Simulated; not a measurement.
Run report: Al4P4HC, geometry relaxation (part 1 of 3)

The run: geometry relaxation of Al4P4HC (slab, 10 atoms in the cell). Method and program: DFT r2SCAN, scalar-relativistic, plane waves, PAW, spin-polarised.

The structure derives from an entry of the Crystallography Open Database. The input holds or restrains some coordinates. It belongs to a series of runs on one base structure; here: CH put at a bridge Al-P site.

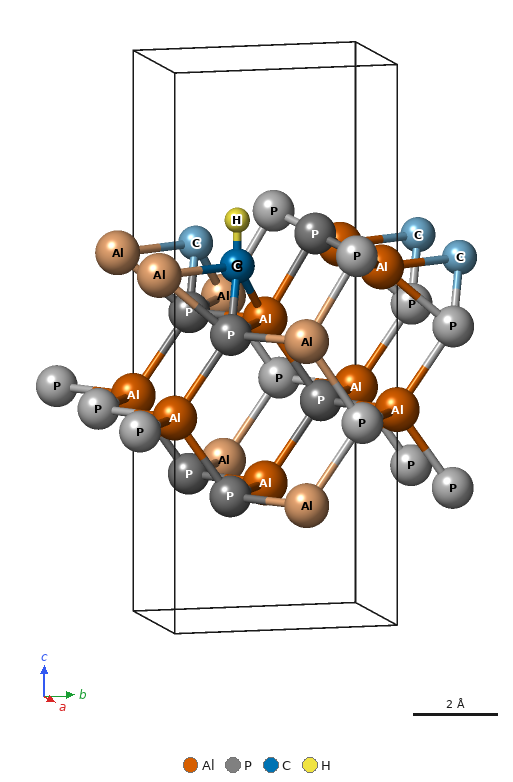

The structure as given in the input (ball-and-stick view of the cell of the calculation, with the vacuum cut short, seen slightly off an axis; neighbours outside the cell are drawn fainter). An atom can appear more than once, as a periodic image.

The input:
```yaml
crystal:
  lattice:
    - [3.8738995426, 0.0, 0.0]
    - [0.0, 5.4785212724, 0.0]
    - [0.0, 0.0, 25.9108493139]
  atoms:
    - { symbol: Al, position: [0.5, 0.5, 0.3280479114] }
    - { symbol: P, position: [0.0, 0.25, 0.3280479114] }
    - { symbol: Al, position: [0.0, 0.0, 0.4028023028] }
    - { symbol: P, position: [0.5, 0.75, 0.4028023028] }
    - { symbol: Al, position: [0.5, 0.4992802467, 0.4804717064] }
    - { symbol: P, position: [0.0, 0.2521663799, 0.4780128973] }
    - { symbol: Al, position: [0.0, -0.0699879965, 0.5358467906] }
    - { symbol: P, position: [0.5, 0.7252105069, 0.5580092478] }
    - { symbol: C, position: [0.75, 0.3276112552, 0.5363966796], spin: 1.0 }
    - { symbol: H, position: [0.75, 0.3276112552, 0.5788499387] }
basis:
  ecutwfc: 500
kpoints:
  mp_grid: { grid: [7, 5, 1] }
hamiltonian:
  xc: r2scan
scf:
  occupations: { method: gaussian, width: 0.05 }
output:
  forces: true
  eigenvalues: true
  populations: true
  write_density: true
  write_potential: true
  elf: true
  volumetric_format: npy
magnetization:
  spin_polarized: true
relax:
  adjacent_minimum: "off"
  f_tol: 0.03
  max_steps: 70
  constraints: [{ sites: [0, 1, 2, 3] }]
efield:
  axis: 3
  dipole_correction: true
  ramp_width: 0.04
```

Run on 2 threads of Intel Xeon @ 2.70GHz, 189 GiB of memory available, shared host.

Launched with:
```bash
dft run input.yaml --threads 2 --pin off --max-ram 5120MiB --backend cpu --events-out ev --progress --plain --runs-dir out
```

Log:
```
Engine: dft, x86_64-unknown-linux-gnu
Pseudopotentials: kind: paw
Pseudopotential: Al, paw, valence charge 3, recommended cutoff 500 eV (meta_gga), Al.paw
Pseudopotential: P, paw, valence charge 5, recommended cutoff 500 eV (meta_gga), P.paw
Pseudopotential: C, paw, valence charge 4, recommended cutoff 500 eV (meta_gga), C.paw
Pseudopotential: H, paw, valence charge 1, recommended cutoff 500 eV (meta_gga), H.paw
Functional definition: r2SCAN
  parameter k0 = 0.174
  parameter k1 = 0.065
  parameter a1 = 4.9479
  exchange = r2scan_x(k0 = k0, k1 = k1, a1 = a1)
  correlation = r2scan_c
Crystal: 10 atoms, lattice volume = 549.912 Å³
Basis set: ecut = 500 eV, 13923 PW (Γ), exchange–correlation on 120×160×768 points (64 copies of the dense FFT grid, shifted against one another)
Bands: 29, of which v1, the nominal top of the filled ones, is band 19 counted from 1 (18 counted from 0)
Symmetry: 1 space group operations
k-points: 18 of 35 (time reversal used)
Non-local potential: Al, projectors of the file, l = 0: 2, l = 1: 2, l = 2: 1
Non-local potential: P, projectors of the file, l = 0: 2, l = 1: 2, l = 2: 2
Non-local potential: C, projectors of the file, l = 0: 2, l = 1: 2, l = 2: 1
Non-local potential: H, projectors of the file, l = 0: 2, l = 1: 1
PAW form: soft (Blöchl's): semilocal exchange-correlation on the pseudo side does not see the compensation charge
PAW frozen core: Al, regenerated for the run's functional (the file was generated under x = pbe(κ = 0.804, μ = 0.2195149727645171), c = pbe(β = 0.06672455060314922))
PAW frozen core: P, regenerated for the run's functional (the file was generated under x = pbe(κ = 0.804, μ = 0.2195149727645171), c = pbe(β = 0.06672455060314922))
PAW frozen core: C, regenerated for the run's functional (the file was generated under x = pbe(κ = 0.804, μ = 0.2195149727645171), c = pbe(β = 0.06672455060314922))
PAW one-centre angular grid: Al, 302 points (default); XC on 160 Gauss nodes
PAW one-centre angular grid: P, 302 points (default); XC on 160 Gauss nodes
PAW one-centre angular grid: C, 302 points (default); XC on 239 of its mesh's 2573 points in the sphere
PAW one-centre angular grid: H, 302 points (default); XC on 160 Gauss nodes
Initial density: superposition of atomic densities (neutral atoms: chi_scale 0, normalization atom)
Starting moments: Σ|m| = 1 μB on 1 of 10 sites
Initial wavefunctions: pseudopotential atomic-orbital guess
Functional: x = r2scan, c = r2scan; τ floored in thin density (d = 2e-4 eV/Å³)
SCF iter   1: F=—  HF=-5466.717881 eV  |F-HF|=—  |Δ(HF+E_count)|=         —  Δρ=2.07e-2 (↑1.67e-2 ↓2.07e-2)  dr2=1.48e1  dr2_τ=1.73e-1  dr2_m=9.86e-2  M=0.816 μB ∫|m|=0.902 μB  β_m=0.30  ethr=3.10e-3  p=0.000 e·Å  D=3.49e-8 V/Å  ΔV_dip=-0.00 eV  dr2_dipole=4.65e-1  V_vac-E_F(+/−)=7.04/7.04 eV  ⟨swp⟩=10.5  Hψ=7547  notcnv=0  defer=38
efield: sawtooth ramp at fractional position 0.9334 (placed from the atoms, in the widest stretch of the axis that holds none; the zero of the levels goes with the place), width 0.0400; the density the first Hamiltonian is built on has a dipole p = 0.000 e·Å; the dipole correction subtracts the counter field D = 3.49e-8 V/Å, which shifts the + side's vacuum level by -0.00 eV against the − side's; the planar-averaged density in the ramp window peaks in size at 1.3e-7 e/Å³
preconditioner: auto → LDOS  [metal: Δε(μ)=0.064 eV  Ē_g=9.028 eV  σ=0.050 eV  W_gap=0.47  n_scr=46 (ndim 8)  ℏωp=9.4 eV  f_vac=0.593  D(μ)=2.19/eV (n_scr^D=6)]
spin=Collinear: LDOS preconditioning applied to the charge; magnetization (m = ρ↑ − ρ↓) channel mixes plain (no charge-response kernel on spin).
SCF iter   2: F=—  HF=-5464.711176 eV  |F-HF|=—  |Δ(HF+E_count)|=    2.01e0  Δρ=1.37e-2 (↑1.15e-2 ↓1.37e-2)  dr2=5.81e0  dr2_τ=1.36e-2  dr2_m=5.31e-2  M=0.833 μB ∫|m|=0.914 μB  β_m=0.30  ethr=3.10e-3  p=-0.148 e·Å  D=-4.86e-2 V/Å  ΔV_dip=1.26 eV  dr2_dipole=3.10e-2  V_vac-E_F(+/−)=6.18/4.92 eV  ⟨swp⟩=3.3  Hψ=2386  notcnv=0  defer=179  κ⁻¹=1.0e0(r=1)
preconditioner: auto → Resta (q_TF=auto, 1.740 Å⁻¹)  ε∞=2.1  [insulator: Δε(μ)=0.092 eV  Ē_g=8.767 eV  σ=0.050 eV  W_gap=0.58  n_scr=46 (ndim 8)  ℏωp=9.4 eV  f_vac=0.600  D(μ)=1.02/eV (n_scr^D=4)  ε∞_Penn≈2.1  vacuum switching on, ρ_ref=5.6e-3 e/Å³]
spin=Collinear: Resta preconditioning applied to the charge; magnetization (m = ρ↑ − ρ↓) channel mixes plain (no charge-response kernel on spin).
SCF iter   3: F=—  HF=-5463.791743 eV  |F-HF|=—  |Δ(HF+E_count)|=   9.19e-1  Δρ=5.38e-3 (↑5.38e-3 ↓4.90e-3)  dr2=8.41e-1  dr2_τ=2.36e-2  dr2_m=2.55e-2  M=0.835 μB ∫|m|=0.895 μB  β_m=0.30  ethr=3.10e-3  p=-0.174 e·Å  D=-5.72e-2 V/Å  ΔV_dip=1.48 eV  dr2_dipole=2.04e-1  V_vac-E_F(+/−)=4.93/3.45 eV  ⟨swp⟩=4.1  Hψ=1991  notcnv=0  defer=179  κ⁻¹=6.1e-2(r=2)
SCF iter   4: F=—  HF=-5463.899284 eV  |F-HF|=—  |Δ(HF+E_count)|=   1.08e-1  Δρ=4.23e-3 (↑4.23e-3 ↓4.21e-3)  dr2=1.14e0  dr2_τ=1.44e-3  dr2_m=1.45e-2  M=0.838 μB ∫|m|=0.905 μB  β_m=0.30  ethr=2.27e-3  p=0.019 e·Å  D=6.24e-3 V/Å  ΔV_dip=-0.16 eV  dr2_dipole=2.79e-1  V_vac-E_F(+/−)=4.63/4.79 eV  ⟨swp⟩=3.7  Hψ=1909  notcnv=0  defer=155  κ⁻¹=4.3e-2(r=3)
SCF iter   5: F=—  HF=-5463.810004 eV  |F-HF|=—  |Δ(HF+E_count)|=   8.93e-2  Δρ=3.06e-3 (↑3.06e-3 ↓2.57e-3)  dr2=1.76e-1  dr2_τ=8.35e-4  dr2_m=8.91e-3  M=0.834 μB ∫|m|=0.903 μB  β_m=0.30  ethr=2.27e-3  p=-0.055 e·Å  D=-1.80e-2 V/Å  ΔV_dip=0.47 eV  dr2_dipole=2.08e-2  V_vac-E_F(+/−)=4.51/4.04 eV  ⟨swp⟩=2.8  Hψ=1158  notcnv=0  defer=155  κ⁻¹=2.3e-3(r=4)
SCF iter   6: F=—  HF=-5463.842899 eV  |F-HF|=—  |Δ(HF+E_count)|=   3.29e-2  Δρ=1.88e-3 (↑1.88e-3 ↓1.19e-3)  dr2=2.97e-1  dr2_τ=4.24e-4  dr2_m=5.82e-3  M=0.859 μB ∫|m|=0.924 μB  β_m=0.30  ethr=4.75e-4  p=-0.098 e·Å  D=-3.23e-2 V/Å  ΔV_dip=0.84 eV  dr2_dipole=1.07e-1  V_vac-E_F(+/−)=4.38/3.54 eV  ⟨swp⟩=4.6  Hψ=2265  notcnv=0  defer=168  κ⁻¹=4.9e-4(r=5)
SCF iter   7: F=—  HF=-5463.834920 eV  |F-HF|=—  |Δ(HF+E_count)|=   7.98e-3  Δρ=1.03e-3 (↑1.03e-3 ↓8.73e-4)  dr2=1.72e-2  dr2_τ=2.47e-4  dr2_m=3.46e-3  M=0.841 μB ∫|m|=0.916 μB  β_m=1.00  ethr=4.75e-4  p=-0.045 e·Å  D=-1.47e-2 V/Å  ΔV_dip=0.38 eV  dr2_dipole=4.14e-3  V_vac-E_F(+/−)=4.27/3.89 eV  ⟨swp⟩=3.3  Hψ=1209  notcnv=0  defer=168  κ⁻¹=1.8e-4(r=6)
SCF iter   8: F=—  HF=-5463.845825 eV  |F-HF|=—  |Δ(HF+E_count)|=   1.09e-2  Δρ=4.77e-4 (↑4.77e-4 ↓4.34e-4)  dr2=4.28e-3  dr2_τ=1.60e-5  dr2_m=8.26e-4  M=0.885 μB ∫|m|=0.969 μB  β_m=0.30  ethr=4.64e-5  p=-0.047 e·Å  D=-1.53e-2 V/Å  ΔV_dip=0.40 eV  dr2_dipole=1.09e-3  V_vac-E_F(+/−)=4.24/3.84 eV  ⟨swp⟩=2.1  Hψ=2075  notcnv=0  defer=169  κ⁻¹=4.4e-5(r=7)
SCF iter   9: F=—  HF=-5463.846991 eV  |F-HF|=—  |Δ(HF+E_count)|=   1.17e-3  Δρ=4.08e-4 (↑4.08e-4 ↓3.86e-4)  dr2=2.11e-3  dr2_τ=5.01e-6  dr2_m=6.79e-4  M=0.898 μB ∫|m|=0.983 μB  β_m=1.00  ethr=1.16e-5  p=-0.048 e·Å  D=-1.57e-2 V/Å  ΔV_dip=0.41 eV  dr2_dipole=5.43e-4  V_vac-E_F(+/−)=4.23/3.82 eV  ⟨swp⟩=1.1  Hψ=879  notcnv=0  defer=169  κ⁻¹=4.7e-6(r=8)
SCF iter  10: F=—  HF=-5463.849939 eV  |F-HF|=—  |Δ(HF+E_count)|=   2.95e-3  Δρ=2.86e-4 (↑2.49e-4 ↓2.86e-4)  dr2=2.54e-4  dr2_τ=7.94e-6  dr2_m=3.32e-4  M=0.930 μB ∫|m|=1.024 μB  β_m=1.00  ethr=5.69e-6  p=-0.052 e·Å  D=-1.70e-2 V/Å  ΔV_dip=0.44 eV  dr2_dipole=5.72e-5  V_vac-E_F(+/−)=4.22/3.78 eV  ⟨swp⟩=2.1  Hψ=1572  notcnv=0  defer=169  κ⁻¹=6.6e-7(r=8)
SCF iter  11: F=—  HF=-5463.851287 eV  |F-HF|=—  |Δ(HF+E_count)|=   1.35e-3  Δρ=2.06e-4 (↑1.70e-4 ↓2.06e-4)  dr2=2.49e-4  dr2_τ=4.94e-6  dr2_m=1.49e-4  M=0.947 μB ∫|m|=1.048 μB  β_m=1.00  ethr=6.86e-7  p=-0.049 e·Å  D=-1.61e-2 V/Å  ΔV_dip=0.42 eV  dr2_dipole=4.65e-5  V_vac-E_F(+/−)=4.21/3.79 eV  ⟨swp⟩=3.4  Hψ=2028  notcnv=0  defer=169  κ⁻¹=1.1e-6(r=8)
SCF iter  12: F=—  HF=-5463.851838 eV  |F-HF|=—  |Δ(HF+E_count)|=   5.51e-4  Δρ=1.43e-4 (↑1.09e-4 ↓1.43e-4)  dr2=4.96e-5  dr2_τ=2.53e-6  dr2_m=6.61e-5  M=0.957 μB ∫|m|=1.064 μB  β_m=1.00  ethr=6.72e-7  p=-0.050 e·Å  D=-1.65e-2 V/Å  ΔV_dip=0.43 eV  dr2_dipole=2.04e-7  V_vac-E_F(+/−)=4.20/3.78 eV  ⟨swp⟩=2.0  Hψ=1608  notcnv=0  defer=169  κ⁻¹=1.8e-6(r=8)
SCF iter  13: F=—  HF=-5463.852102 eV  |F-HF|=—  |Δ(HF+E_count)|=   2.65e-4  Δρ=1.03e-4 (↑7.46e-5 ↓1.03e-4)  dr2=4.20e-5  dr2_τ=1.51e-6  dr2_m=3.31e-5  M=0.964 μB ∫|m|=1.074 μB  β_m=1.00  ethr=6.08e-8  p=-0.050 e·Å  D=-1.63e-2 V/Å  ΔV_dip=0.42 eV  dr2_dipole=3.64e-6  V_vac-E_F(+/−)=4.20/3.78 eV  ⟨swp⟩=28.5  Hψ=15056  notcnv=0  κ⁻¹=5.6e-6(r=8)
SCF iter  14: F=—  HF=-5463.852238 eV  |F-HF|=—  |Δ(HF+E_count)|=   1.35e-4  Δρ=6.44e-5 (↑6.44e-5 ↓5.25e-5)  dr2=7.46e-6  dr2_τ=8.76e-7  dr2_m=1.67e-5  M=0.969 μB ∫|m|=1.081 μB  β_m=1.00  ethr=6.08e-8  p=-0.050 e·Å  D=-1.65e-2 V/Å  ΔV_dip=0.43 eV  dr2_dipole=1.69e-6  V_vac-E_F(+/−)=4.20/3.77 eV  ⟨swp⟩=15.9  Hψ=10528  notcnv=0  κ⁻¹=1.4e-6(r=8)
SCF iter  15: F=—  HF=-5463.852317 eV  |F-HF|=—  |Δ(HF+E_count)|=   7.89e-5  Δρ=5.43e-5 (↑3.60e-5 ↓5.43e-5)  dr2=1.07e-5  dr2_τ=5.40e-7  dr2_m=9.07e-6  M=0.973 μB ∫|m|=1.087 μB  β_m=1.20  ethr=2.01e-8  p=-0.050 e·Å  D=-1.64e-2 V/Å  ΔV_dip=0.43 eV  dr2_dipole=2.40e-7  V_vac-E_F(+/−)=4.20/3.77 eV  ⟨swp⟩=16.3  Hψ=10502  notcnv=0
Mixer restart at iter 15: flushing history
spin-set hold released at iteration 15 (site moments contracting): the magnetisation degrees of freedom join the quasi-Newton model from the next iteration; the mixer history was flushed
SCF iter  16: F=—  HF=-5463.852366 eV  |F-HF|=—  |Δ(HF+E_count)|=   4.90e-5  Δρ=4.39e-5 (↑2.81e-5 ↓4.39e-5)  dr2=1.49e-5  dr2_τ=3.94e-7  dr2_m=3.94e-6  M=0.976 μB ∫|m|=1.091 μB  β_m=1.20  ethr=2.01e-8  p=-0.050 e·Å  D=-1.64e-2 V/Å  ΔV_dip=0.42 eV  dr2_dipole=6.72e-7  V_vac-E_F(+/−)=4.20/3.77 eV  ⟨swp⟩=15.9  Hψ=10149  notcnv=0  κ⁻¹=1.0e0(r=1)
SCF iter  17: F=—  HF=-5463.852381 eV  |F-HF|=—  |Δ(HF+E_count)|=   1.57e-5  Δρ=3.96e-5 (↑2.38e-5 ↓3.96e-5)  dr2=1.29e-5  dr2_τ=2.51e-7  dr2_m=2.53e-6  M=0.977 μB ∫|m|=1.092 μB  β_m=1.20  ethr=2.01e-8  p=-0.050 e·Å  D=-1.64e-2 V/Å  ΔV_dip=0.43 eV  dr2_dipole=1.83e-8  V_vac-E_F(+/−)=4.20/3.77 eV  ⟨swp⟩=14.6  Hψ=9055  notcnv=0  κ⁻¹=1.0e-1(r=2)
SCF iter  18: F=—  HF=-5463.852408 eV  |F-HF|=—  |Δ(HF+E_count)|=   2.65e-5  Δρ=2.87e-5 (↑2.06e-5 ↓2.87e-5)  dr2=9.63e-6  dr2_τ=8.30e-8  dr2_m=7.10e-7  M=0.979 μB ∫|m|=1.095 μB  β_m=1.20  ethr=2.01e-8  p=-0.050 e·Å  D=-1.64e-2 V/Å  ΔV_dip=0.43 eV  dr2_dipole=7.50e-8  V_vac-E_F(+/−)=4.20/3.77 eV  ⟨swp⟩=15.7  Hψ=9830  notcnv=0  κ⁻¹=4.9e-2(r=3)
SCF iter  19: F=—  HF=-5463.852427 eV  |F-HF|=—  |Δ(HF+E_count)|=   1.94e-5  Δρ=1.08e-5 (↑8.36e-6 ↓1.08e-5)  dr2=1.22e-6  dr2_τ=2.07e-8  dr2_m=1.63e-7  M=0.980 μB ∫|m|=1.097 μB  β_m=1.20  ethr=2.01e-8  p=-0.050 e·Å  D=-1.64e-2 V/Å  ΔV_dip=0.43 eV  dr2_dipole=1.18e-8  V_vac-E_F(+/−)=4.20/3.77 eV  ⟨swp⟩=15.4  Hψ=9633  notcnv=0  κ⁻¹=5.2e-3(r=4)
SCF iter  20: F=-5463.852432 eV  HF=-5463.852432 eV  |F-HF|=4.70e-8  |Δ(HF+E_count)|=   4.92e-6  Δρ=2.37e-6 (↑2.28e-6 ↓2.37e-6)  dr2=1.06e-7  dr2_τ=4.56e-10  dr2_m=2.37e-9  M=0.981 μB ∫|m|=1.099 μB  ethr=3.30e-9  p=-0.050 e·Å  D=-1.64e-2 V/Å  ΔV_dip=0.43 eV  dr2_dipole=4.28e-13  V_vac-E_F(+/−)=4.20/3.77 eV  ⟨swp⟩=14.8  Hψ=9306  notcnv=0
SCF 1 converged in 20 iterations: F = -5463.852432 eV  dr2 = 1.06e-7
  greatest PAW one-centre occupation: 0.810 electrons in one spin orbital (limit 2), on the P atom at site 7 (counted from 0), in its partial waves of l = 0
relax step   1: F+E_penalty+E_count = -5463.85243204 eV  Δ(F+E_penalty+E_count) = +0.000e0 eV  max|allowed force component| = 1.161e0 eV/Å  Δτ_max = 0.0000 Å  (20 SCF iters, dr2 threshold 2.25e-5 eV, accepted)
Initial density: handed on by an earlier stage of this run
Starting moments: Σ|m| = 1 μB on 1 of 10 sites; this step starts from the density that it was given
Initial wavefunctions: those handed on with the density
iter 1 solved again at ethr=3.27e-4 eV; its pass at ethr=3.10e-3 eV (dr2=1.21e-1 eV) is discarded
```

Time and hardware: the r2SCAN relaxation behind this (10 atoms in its input) needed 30 min of wall time on 2 threads of Intel Xeon at 2.7 GHz. The machine was shared with other jobs. The program was a development build.
